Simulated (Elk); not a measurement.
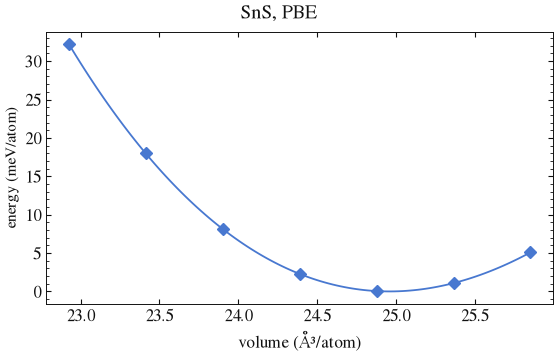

The figure shows the energy against volume for SnS, space group Fm-3m (No. 225).

Cell as given: a = 4.101 Å, b = 4.101 Å, c = 4.101 Å, α = 60.00°, β = 60.00°, γ = 60.00°; 2 atoms.

How it was computed, with Elk 11.2.3 (patched build): all-electron LAPW DFT, no spin polarisation; energies at scaled volumes of the given cell, shape and fractions fixed, counted from the fit's minimum, third-order Birch-Murnaghan fit. Level: PBE.

k mesh 8×8×8; occupations Fermi–Dirac; smearing width 0.05 eV; potentials APW+lo converged; program settings rgkmax 10.

The numbers behind the figure:

```json
{"volume (Å³/atom)": "22.93", "energy (meV/atom)": "32.22"}
{"volume (Å³/atom)": "23.41", "energy (meV/atom)": "17.97"}
{"volume (Å³/atom)": "23.90", "energy (meV/atom)": "8.13"}
{"volume (Å³/atom)": "24.39", "energy (meV/atom)": "2.28"}
{"volume (Å³/atom)": "24.88", "energy (meV/atom)": "0.05"}
{"volume (Å³/atom)": "25.36", "energy (meV/atom)": "1.08"}
{"volume (Å³/atom)": "25.85", "energy (meV/atom)": "5.08"}
```

Time and hardware: a run of the PBE single point behind this (2 atoms in its input) took 5.1 min of wall time on 4 threads of Arm Neoverse N1. Command: `OMP_NUM_THREADS=4 elk`. The host was shared with other jobs.
